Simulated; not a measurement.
What is the Fermi surface of YPb$_{3}$ in space group Pm-3m?

Input

```yaml
crystal:
  lattice:
    - [4.814, 0.0, 0.0]
    - [0.0, 4.814, 0.0]
    - [0.0, 0.0, 4.814]
  atoms:
    - { symbol: "Y", position: [0.0, 0.0, 0.0] }
    - { symbol: Pb, position: [0.0, 0.5, 0.5] }
    - { symbol: Pb, position: [0.5, 0.0, 0.5] }
    - { symbol: Pb, position: [0.5, 0.5, 0.0] }
basis:
  ecutwfc: 420
kpoints:
  mp_grid: { grid: [8, 8, 8] }
hamiltonian:
  xc: pbe
scf:
  occupations: { method: gaussian, width: 0.05 }
output:
  forces: true
  eigenvalues: true
  eigenstates:
    nscf_kmesh: { grid: [20, 20, 20] }
    top_band: c12
    de_dk: true
    localisation: true
  stress: true
checkpoint:
  write: ck
  compress: false
  write_wavefunctions: false
  write_every: 100000
magnetization:
  noncollinear: true
  spin_orbit: true
```

Run with:

```sh
dft run input.yaml --threads 1 --pin off --max-ram 3072MiB --backend cpu --events-out ev --progress --plain --runs-dir out
```

The calculation used an electronic-structure code, DFT PBE, spin-orbit coupling, plane waves, PAW; levels and slopes on a dense k mesh at the converged density. Non-magnetic. With an inversion centre and no moment every band is doubly degenerate; a pair is shown and named once. Mesh 20×20×20, interpolated with the band slopes. Cell and positions as given, without relaxation.

Two doubly degenerate bands cross the Fermi level; this is a three-dimensional metal. The density of states at the Fermi level is 2.9 states/eV per primitive cell. The intraband plasma frequency is 4.5 eV in all directions.

Band pair 51/52: one hole pocket centred at Γ (2.1 % of the zone); weight Pb (60 %) and Y (40 %).
Band pair 53/54: one hole pocket centred at R (32 % of the zone), one hole pocket centred at Γ (8.2 % of the zone) and an open network that joins neighbouring zones in all directions (the band is filled at M and X and empty at Γ and R).
A pocket cut by a face of the zone is counted once with the part on the opposite face.
Weights are shares of the states' density in the atoms' Voronoi cells.
The shape of the surface of band pair 53/54 changes its kind within 0.03 eV of this level, so small parts may appear, vanish, join or separate.

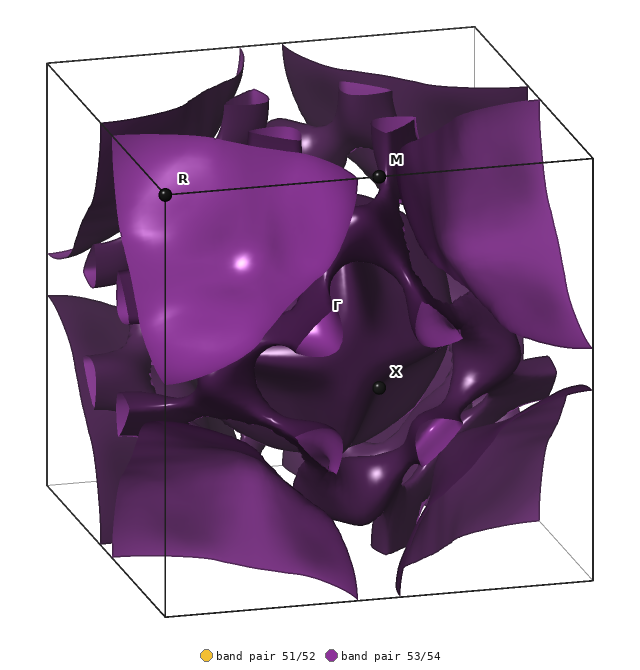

Each colour is one band. The brighter face of a sheet looks towards empty states.

Necks and pockets thinner than about two mesh steps aren't resolved, so separate pockets may in truth be joined.

Time for the whole run: 14 min on 1 thread of Arm Neoverse V1, on a shared host, peak memory 1.8 GiB.
